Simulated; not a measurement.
**CaO: density, localisation and related maps**

Input file:

```
crystal:
  lattice:
    - [0.0, 2.435185056, 2.435185056]
    - [2.435185056, 0.0, 2.435185056]
    - [2.435185056, 2.435185056, 0.0]
  atoms:
    - { symbol: Ca, position: [0.0, 0.0, 0.0] }
    - { symbol: O, position: [0.5, 0.5, 0.5] }
hamiltonian:
  xc: blyp
  pseudopotentials: { kind: paw }
kpoints:
  mp_grid: { grid: [10, 10, 10] }
scf:
  occupations: { method: fermi_dirac, width: 0.05 }
output:
  forces: true
  stress: true
  eigenvalues: true
  write_density: true
  write_potential: true
  elf: true
  volumetric_format: npy
```

Command:

```sh
dft run input.yaml --threads 2 --pin off --max-ram 5120MiB --backend cpu --events-out ev --progress --plain --runs-dir out
```

Below, planes, directions and counts refer to the conventional cell (a = 4.87 Å, b = 4.87 Å, c = 4.87 Å, α = 90.00°, β = 90.00°, γ = 90.00°).

Space group Fm-3m; a cell that goes back to a database of computed crystals (as listed there, or changed since), not necessarily the ambient phase.

Level of theory: Kohn-Sham DFT of a periodic cell, BLYP, built-in PAW.

In a PAW calculation such maps are meaningful between the atoms, not at the nuclei.

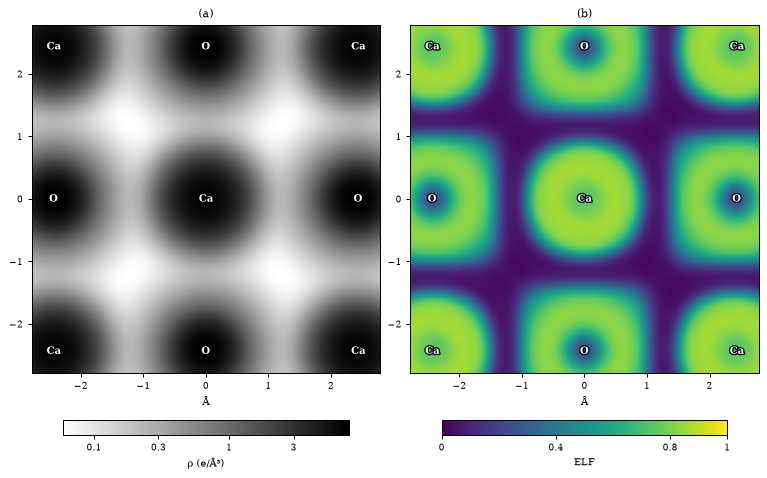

Figure 1. (a) valence electron density; (b) ELF on the (010) plane of the conventional cell.

Interpret the plot.

- The section cuts through Ca and O sites.
- Ca–O (2.44 Å): ρ is about 0.24 e/Å³ halfway; the ELF is about 0.10 at the midpoint (a closed-shell, largely ionic contact).
- Between the atoms the lowest density in this plane is 0.06 e/Å³.
- The features right at Ca lie inside the PAW spheres, where the map follows smoothed inner orbitals and isn't to be read closely.

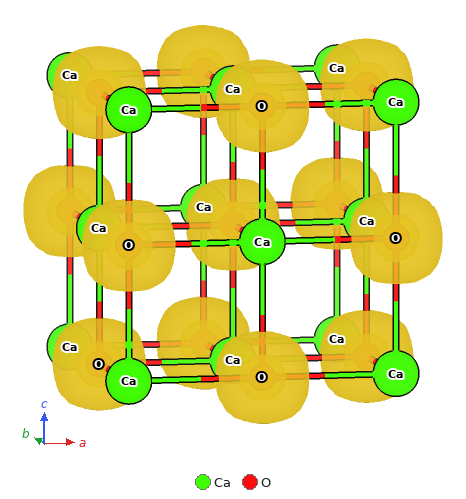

Figure 2. Isosurface of the electron localisation function at 0.75 (yellow), seen slightly off an axis. Only the valence region is drawn (cores and ρ < 0.01 e/Å³ removed). Sticks mark near contacts.

What do the ELF domains correspond to?

At this value the surface marks out four regions wrapped around O (the valence shell of each), counted in one cell of 8 atoms. Regions shared between cells count once.

Does the calculation give a band gap?

It is gapped, with a Kohn–Sham gap of 3.8 eV on the k-point mesh (the band edges may lie off the mesh, which would make the gap smaller).

The BLYP single point behind this (2 atoms in its input) needed 0.96 s of wall time on 2 threads of Arm Neoverse V1, with a peak memory of 0.28 GiB. The host was shared with other jobs. The program was a development build.
